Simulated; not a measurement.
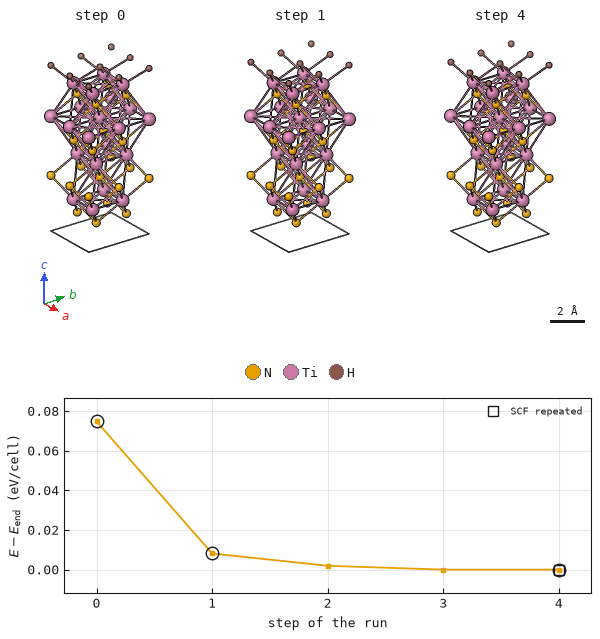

Frames of a constrained relaxation of a slab of composition Ti$_{4}$HN$_{4}$ (cut from the Fm-3m phase), marked on the history of the run. The picture is a ball-and-stick view of the 2 × 2 repeat of the cell, outlined in the plane, without the vacuum, seen slightly off an axis.

Case: H put at a hollow Ti-Ti-Ti site. The slab is the (1 1 1) face of TiN with H on it. 4 atoms are held fixed.

Theory: DFT PBEsol, scalar-relativistic, plane waves, PAW. Set-up: plane-wave cutoff 420 eV; k-point mesh 12 × 12 × 1; occupations gaussian; smearing width 0.1 eV; no spin polarisation; dipole correction; atoms relaxed in a fixed cell; force threshold 0.03 eV/Å; at most 70 steps.

Describe the path.

Answer. Over 3 accepted moves (4 points after the start) the energy falls by 74.8 meV per cell of the calculation. Largest force component left free by the constraints: 0.88 eV/Å at the start, 0.03 eV/Å at the end. 1 step only repeated the SCF at the same geometry. The atom that moves furthest is the H atom (0.19 Å along the normal (+c)). By element the largest moves are H 0.19 Å, Ti 0.05 Å, N 0.02 Å. The cell stays as it was. Near-neighbour distances that change, for instance: H–Ti 1.911 → 1.979 Å, N–Ti 2.017 → 2.048 Å, Ti–Ti 2.870 → 2.890 Å, N–Ti 2.118 → 2.099 Å. Among the angles between lasting bonds that change: Ti–H–Ti 102.1° → 97.3°, Ti–N–Ti 175.8° → 177.9°. From step 0 to 1: the H atom moves most (0.19 Å), energy −66.6 meV per cell of the calculation. From step 1 to 4: a Ti atom moves most (0.04 Å), energy −8.1 meV per cell of the calculation.

Limits of the set-up: the cell has an odd number of electrons but was run without spin polarisation; the periodic images lie only 3.0 Å apart, so the values are limited by the cell's size.

Run time: the PBEsol relaxation behind this (9 atoms in its input) took 39 s of wall time on 2 threads of Intel Xeon Platinum 8488C (Sapphire Rapids), with a peak memory of 0.57 GiB. The command was `dft run input.yaml --threads 2 --pin off --max-ram 5120MiB --backend cpu --events-out ev --progress --plain --runs-dir out`. The host was shared, and the program was a development build.
